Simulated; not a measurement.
## Geometry relaxation, with input and output: PtSe2 (part 2 of 2)

PtSe2 (slab, 6 atoms in the cell); DFT PBE+D3(BJ), scalar-relativistic, plane waves, PAW, no spin polarisation; cutoff 420 eV, 12×12×1 k-mesh, Gaussian smearing of 0.02 eV. The structure derives from an entry of the Crystallography Open Database. The input holds or restrains some coordinates. It belongs to a series of runs on one base structure; here: bilayer, upper layer turned by 180 degrees and shifted by (0, 0).

Geometry of the input (Å; fractional positions):
```
3.7069  0.0000  0.0000
-1.8534  3.2102  0.0000
0.0000  0.0000  43.1977
Se 0.6667  0.3333  0.4005
Pt 0.0000  0.0000  0.4311
Se 0.3333  0.6667  0.4618
Se 0.3333  0.6667  0.5382
Pt 0.0000  0.0000  0.5689
Se 0.6667  0.3333  0.5995
```

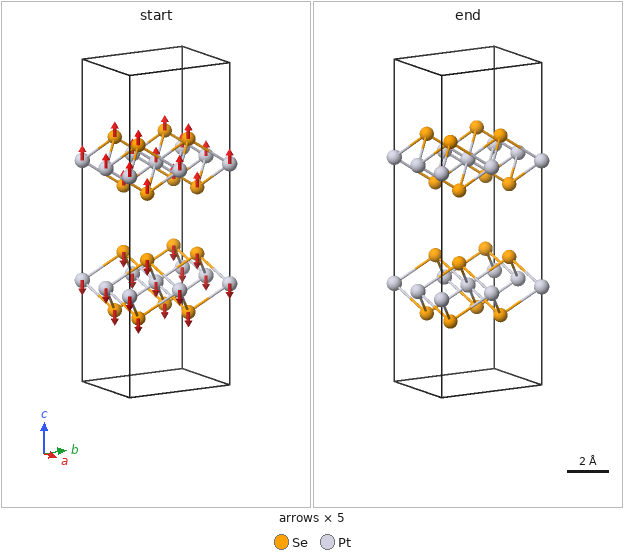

**Figure 1.** Before (left) and after (right) the restrained relaxation, at one scale (ball-and-stick view of the 2 × 2 repeat of the cell, with the vacuum cut short, seen slightly off an axis). The red arrows give the displacements, magnified 5 times. Over 4 geometry steps the energy falls by 25.9 meV per cell of the calculation. Largest force component: 0.2 eV/Å at the start, 0.0074 eV/Å at the end. The largest moves, 0.16 Å, are those of Se1, Pt2, Se3, Se4, Pt5 and Se6. By element the largest moves are Se 0.16 Å, Pt 0.15 Å. The cell stays as it was. (Atoms are counted from 1 in the order of the input.)

```
NSCF: frozen V_eff on 25 k-points
SCF converged after 6 iterations
Free energy (F): -46926.702281 eV
Harris-Foulkes:  -46926.702281 eV  (|F-HF|=1.52e-9)
Internal energy: -46926.702281 eV  (E = F + TS)
E sigma→0 (E₀):  -46926.702281 eV
Fermi energy:    -4.911082 eV
--- Per-component energies (eV) ---
  E_band       = -3694.888346
  E_kinetic    = 1747.223954
  E_local      = -545859.873803  (includes V_loc(G=0)·N_el)
  E_nonlocal   = -1981.860100
  E_hartree    = 271551.590943
  E_xc         = -939.922315
  E_vxc        = -997.716693  (∫ρ·V_xc dr)
  E_paw        = -26555.347409  (= ΣΔE_a)
  E_vpaw       = 294.163301  (= ΣTr[D̂ρ^β])
  E_aug_tail   = -0.001951  (compensation charges beyond the density's cutoff)
  E_ewald      = 255113.527646
  E_disp       = -2.039244  (pairwise vdW)
  E_smearing   = -0.000000  (= −TS)
  E_closure    = -0.000000  (closes the sum)
  Σ components = -46926.702281   (vs F -46926.702281, Δ=0.00e0)
--- Forces (eV/Å), atoms counted from 1 ---
  atom   1  Se     0.00000000     0.00000000     0.00458221
  atom   2  Pt    -0.00000000    -0.00000000    -0.00559936
  atom   3  Se     0.00000000    -0.00000000     0.00740961
  atom   4  Se     0.00000000    -0.00000000    -0.00742145
  atom   5  Pt     0.00000000    -0.00000000     0.00563886
  atom   6  Se     0.00000000     0.00000000    -0.00460839
  max |Σ_I F_I| component: 1.48e-6 eV/Å
--- 2D stress c σ (N/m, compression-positive) ---
       -0.012350       0.000000       0.000000
       -0.000000      -0.012350       0.000000
        0.000000       0.000000       0.000000
  P = ½ c Tr σ = -0.0124 N/m
--- Band table (eV; the first three rows and the last of 19) ---
  k-point 0: bands = ["-104.1197", "-104.1197", "-58.3432", "-58.3432", "-58.3432", "-58.3432", "-58.2949", "-58.2949", "-53.0441", "-53.0441", "-53.0441", "-53.0441", "-53.0267", "-53.0267", "-53.0267", "-53.0267", "-53.0166", "-53.0166", "-53.0165", "-53.0165", "-53.0057", "-53.0052", "-52.9938", "-52.9938", "-52.9938", "-52.9938", "-52.9813", "-52.9813", "-19.7443", "-19.6930", "-18.0040", "-17.9004", "-10.9966", "-10.7596", "-10.7596", "-10.7538", "-10.7538", "-10.6882", "-8.5370", "-8.5370", "-8.5359", "-8.5359", "-7.2150", "-6.8769", "-6.6258", "-5.8045", "-5.7030", "-5.7030", "-5.6400", "-5.6400", "-2.7534", "-2.7534", "-2.6520", "-2.6520", "-1.1217 (-1.1217°)", "-0.7726 (-0.7729°)", "-0.2806 (-0.2808°)", "-0.0036", "-0.0034", "0.2990"]
  k-point 1: bands = ["-104.1197", "-104.1197", "-58.3439", "-58.3439", "-58.3434", "-58.3434", "-58.2948", "-58.2948", "-53.0441", "-53.0441", "-53.0441", "-53.0441", "-53.0267", "-53.0267", "-53.0267", "-53.0267", "-53.0166", "-53.0165", "-53.0165", "-53.0164", "-53.0057", "-53.0052", "-52.9939", "-52.9938", "-52.9938", "-52.9938", "-52.9813", "-52.9813", "-19.6692", "-19.6174", "-18.0060", "-17.9053", "-10.9313", "-10.7740", "-10.7696", "-10.7148", "-10.7087", "-10.6073", "-8.6435", "-8.6401", "-8.5927", "-8.5904", "-7.3594", "-7.1275", "-6.5694", "-5.8708", "-5.7885", "-5.6981", "-5.6360", "-5.4771", "-3.2646", "-3.1395", "-2.8678", "-2.7661", "-0.8247 (-0.8248°)", "-0.5870 (-0.5876°)", "0.1001", "0.2699", "0.4118", "0.5249"]
  k-point 2: bands = ["-104.1196", "-104.1196", "-58.3459", "-58.3459", "-58.3440", "-58.3440", "-58.2947", "-58.2947", "-53.0441", "-53.0441", "-53.0440", "-53.0440", "-53.0268", "-53.0268", "-53.0266", "-53.0266", "-53.0166", "-53.0165", "-53.0165", "-53.0164", "-53.0056", "-53.0051", "-52.9940", "-52.9939", "-52.9938", "-52.9938", "-52.9812", "-52.9812", "-19.4535", "-19.4002", "-18.0127", "-17.9199", "-10.8706", "-10.7778", "-10.6588", "-10.5966", "-10.5896", "-10.3962", "-9.0381", "-9.0210", "-8.7061", "-8.7012", "-7.7276", "-7.6030", "-6.3846", "-5.9182", "-5.8798", "-5.7665", "-5.7072", "-5.3724", "-4.1228", "-3.9027", "-3.0762", "-2.9717", "-0.2590 (-0.2597°)", "-0.1783 (-0.1794°)", "0.5148", "0.7194", "0.7263", "0.8749"]
  k-point 18: bands = ["-104.1195", "-104.1194", "-58.3509", "-58.3509", "-58.3509", "-58.3508", "-58.2940", "-58.2940", "-53.0441", "-53.0440", "-53.0437", "-53.0437", "-53.0267", "-53.0267", "-53.0263", "-53.0263", "-53.0169", "-53.0168", "-53.0162", "-53.0161", "-53.0054", "-53.0049", "-52.9941", "-52.9941", "-52.9936", "-52.9935", "-52.9810", "-52.9809", "-18.1334", "-18.0332", "-18.0332", "-18.0099", "-10.9749", "-10.9283", "-10.6195", "-10.5716", "-10.5611", "-10.5541", "-9.3787", "-9.1397", "-9.1374", "-8.9629", "-8.1982", "-8.1934", "-8.0489", "-7.9130", "-6.8409", "-6.6678", "-6.6300", "-6.4493", "-4.0636", "-4.0583", "-3.7336", "-3.6799", "0.0376", "0.6782", "1.9143", "2.2971", "2.8313", "2.8319"]
  ° read free of the cell's end (the report's vacuum.weakly_bound_levels)
--- Relaxed structure (5 steps of the walk, 5 accepted, 0 SCFs on fresh bases) ---
  F+E_penalty+E_count = -46926.70228069 eV   max|allowed force component| = 7.422e-3 eV/Å
  cell:  # Å, volume = 514.0498 Å³
    - [3.7068661496102724, 0.0, 0.0]
    - [-1.8534330748051362, 3.210240253991104, 0.0]
    - [0.0, 0.0, 43.197713335]
  atoms:
    - { symbol: Se, position: [0.6666666666666666, 0.3333333333333333, 0.3969035292384631] }
    - { symbol: Pt, position: [-6.146195809909852e-18, -1.7560559456885284e-18, 0.4276108747255337] }
    - { symbol: Se, position: [0.3333333333333333, 0.6666666666666666, 0.4581959535037553] }
    - { symbol: Se, position: [0.3333333333333333, 0.6666666666666666, 0.5418040533299383] }
    - { symbol: Pt, position: [6.1461142465299884e-18, 1.75603264186571e-18, 0.5723890784777939] }
    - { symbol: Se, position: [0.6666666666666666, 0.3333333333333333, 0.6030965107245156] }
```

**Trajectory as extended XYZ (Å, eV, eV/Å), 5 frames, from step=1 to step=5**
```
6
Lattice="3.7069 0.0000 0.0000 -1.8534 3.2102 0.0000 0.0000 0.0000 43.1977" Properties=species:S:1:pos:R:3:forces:R:3 step=1 energy=-46926.67638
Se    1.8534    1.0701   17.2994    0.0000   0.0000  -0.0231
Pt    0.0000    0.0000   18.6241    0.0000   0.0000   0.0192
Se    0.0000    2.1402   19.9489    0.0000   0.0000  -0.2016
Se    0.0000    2.1402   23.2489    0.0000   0.0000   0.2016
Pt    0.0000    0.0000   24.5736    0.0000   0.0000  -0.0192
Se    1.8534    1.0701   25.8983    0.0000   0.0000   0.0231
6
Lattice="3.7069 0.0000 0.0000 -1.8534 3.2102 0.0000 0.0000 0.0000 43.1977" Properties=species:S:1:pos:R:3:forces:R:3 step=2 energy=-46926.69671
Se    1.8534    1.0701   17.1314    0.0000   0.0000  -0.1055
Pt    0.0000    0.0000   18.4497    0.0000   0.0000  -0.0794
Se    0.0000    2.1402   19.7536    0.0000   0.0000   0.2170
Se    0.0000    2.1402   23.4441    0.0000   0.0000  -0.2169
Pt    0.0000    0.0000   24.7480    0.0000   0.0000   0.0793
Se    1.8534    1.0701   26.0663    0.0000   0.0000   0.1055
6
Lattice="3.7069 0.0000 0.0000 -1.8534 3.2102 0.0000 0.0000 0.0000 43.1977" Properties=species:S:1:pos:R:3:forces:R:3 step=3 energy=-46926.69729
Se    1.8534    1.0701   17.1075    0.0000   0.0000   0.1537
Pt    0.0000    0.0000   18.4463    0.0000   0.0000   0.0229
Se    0.0000    2.1402   19.7834    0.0000   0.0000  -0.1603
Se    0.0000    2.1402   23.4143    0.0000   0.0000   0.1603
Pt    0.0000    0.0000   24.7514    0.0000   0.0000  -0.0228
Se    1.8534    1.0701   26.0903    0.0000   0.0000  -0.1538
6
Lattice="3.7069 0.0000 0.0000 -1.8534 3.2102 0.0000 0.0000 0.0000 43.1977" Properties=species:S:1:pos:R:3:forces:R:3 step=4 energy=-46926.70228
Se    1.8534    1.0701   17.1453    0.0000   0.0000   0.0044
Pt    0.0000    0.0000   18.4718    0.0000   0.0000  -0.0065
Se    0.0000    2.1402   19.7930    0.0000   0.0000   0.0073
Se    0.0000    2.1402   23.4047    0.0000   0.0000  -0.0074
Pt    0.0000    0.0000   24.7259    0.0000   0.0000   0.0066
Se    1.8534    1.0701   26.0524    0.0000   0.0000  -0.0044
6
Lattice="3.7069 0.0000 0.0000 -1.8534 3.2102 0.0000 0.0000 0.0000 43.1977" Properties=species:S:1:pos:R:3:forces:R:3 step=5 energy=-46926.70228
Se    1.8534    1.0701   17.1453    0.0000   0.0000   0.0046
Pt    0.0000    0.0000   18.4718    0.0000   0.0000  -0.0056
Se    0.0000    2.1402   19.7930    0.0000   0.0000   0.0074
Se    0.0000    2.1402   23.4047    0.0000   0.0000  -0.0074
Pt    0.0000    0.0000   24.7259    0.0000   0.0000   0.0056
Se    1.8534    1.0701   26.0524    0.0000   0.0000  -0.0046
```

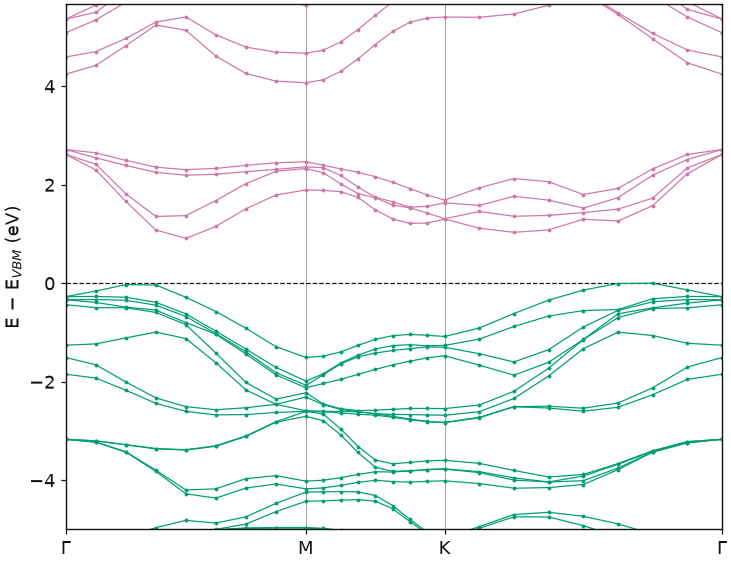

**Figure 2.** Band structure along Γ–M–K–Γ, with energies from the valence-band top. There is a gap of 0.91 eV on this path, indirect, from between K and Γ to between Γ and M.

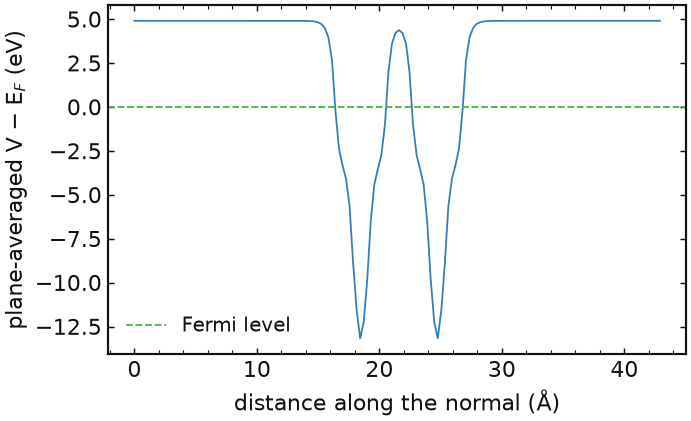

**Figure 3.** Plane average of the electrostatic potential energy of an electron across the cell, from the Fermi level. The vacuum level lies 4.91 eV above the Fermi level.

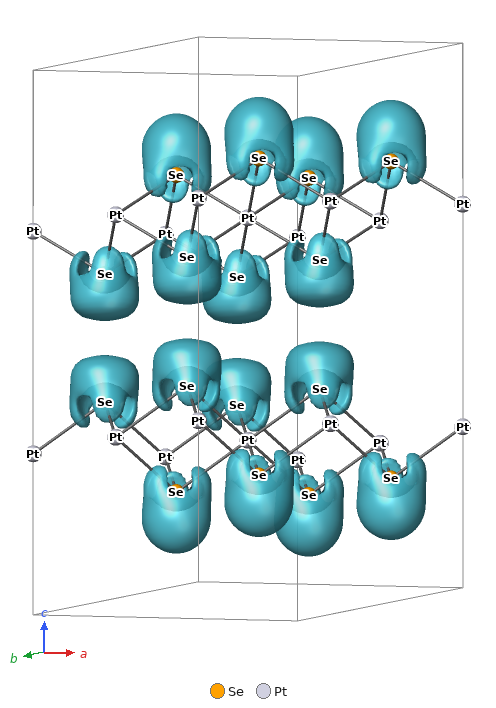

**Figure 4.** Isosurface of the electron localisation function at 0.75 (cyan), seen at an oblique angle. Core shells and regions of very low density are left out. Sticks mark near contacts. Values along some short contacts: Pt–Se (2.52 Å): the ELF is about 0.50 at the midpoint. The plotted fields are those of the smooth pseudo-waves, so they aren't physical inside the PAW spheres.

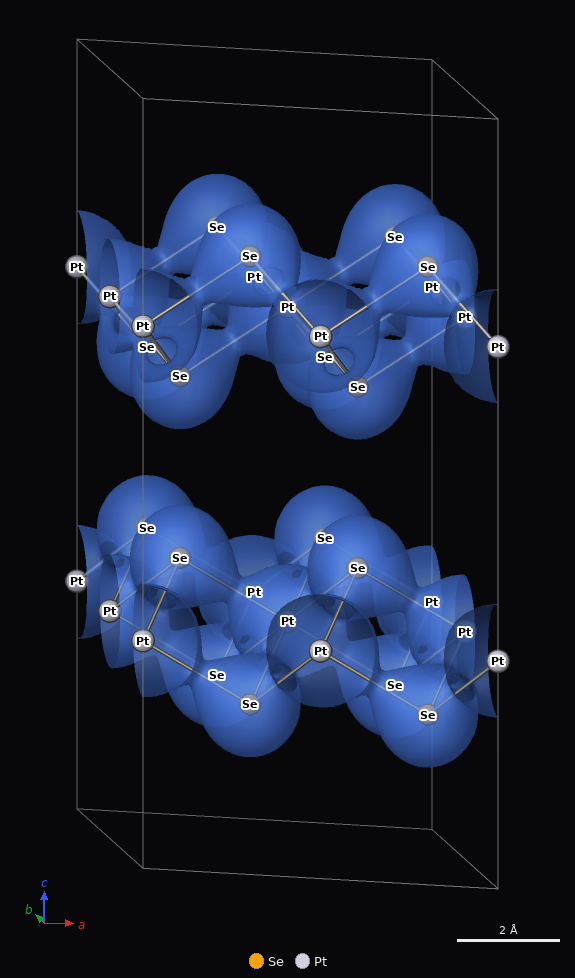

**Figure 5.** Isosurface of the valence pseudo-density at 0.5 e/Å³ (blue), seen slightly off an axis. Sticks mark near contacts. At this value the density is joined into sheets; it holds about 85 % of the electrons treated as valence (semicore included). On the grid the lowest density along these lines, outside the cores, is 0.58 e/Å³ (Pt–Se, 2.52 Å).

**Summary**

| quantity | value |
| --- | --- |
| outcome | converged under the restraints of the input |
| electrons treated | 100 |
| free energy | −46926.7023 eV |
| vacuum level above the Fermi level, top face | 4.91 eV |
| vacuum level above the Fermi level, bottom face | 4.91 eV |
| Fermi energy | −4.911 eV |
| gap on the k-point mesh | 0.91 eV |
| gap on the band path | 0.91 eV |
| final volume | 514.05 Å³ |
| vacuum level above the Fermi level (upper face) | 4.91 eV |
| largest force (length of the vector) at the end, held atoms and coordinates included | 0.007 eV/Å |
| wall time | 7.3 min (CPU time 14 min) |
| peak memory | 1.1 GiB |

**Notes**

Notes on the run: the SCF threshold is looser than advised for the printed stress. Spin–orbit coupling is left out, which matters for Pt.

Hardware used: 2 threads of Arm Neoverse N1. The host was shared with other jobs. The program was a development build.
